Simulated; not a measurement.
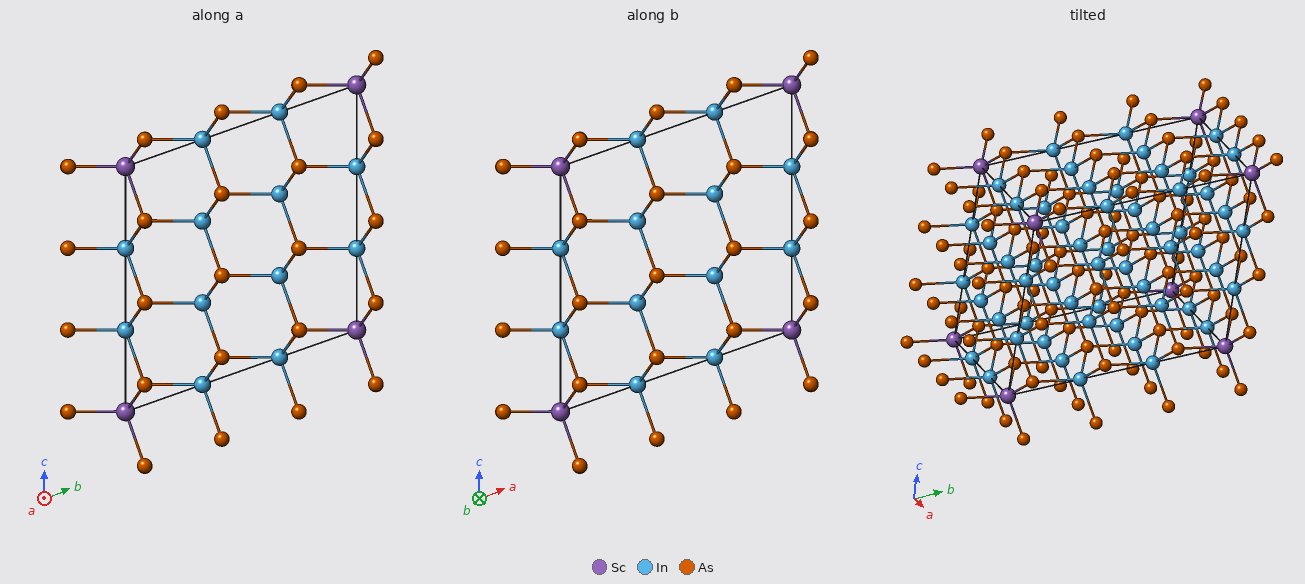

Structure drawing (ball-and-stick), viewed along the a axis, along the b axis and slightly off an axis. The wireframe shows the simulation cell. Some neighbours outside the box are added.

The composition is ScIn26As27.

**What does the coordination shell of In look like?**

Four As in a tetrahedral arrangement.

**What does the coordination shell of Sc look like?**

Four As in a tetrahedral arrangement.

**Describe the connectivity.**

The bonds build a three-dimensional framework.

It derives from a structure as deposited in the Crystallography Open Database, repeated into a supercell with a point defect put in. The atoms were relaxed in a fixed cell with the program, DFT, PBE, plane-wave PAW, scalar-relativistic.

At this level of theory the run's own cell isn't at rest (compressed, at 4 GPa), so its distances can differ from those at equilibrium, the more so the softer the solid.

The run behind this (54 atoms in its input) took 3.7 min of wall time on 4 threads of Arm Neoverse V1, with a peak memory of 7.8 GiB. The host was shared, so the time is rough. The program was a development build.
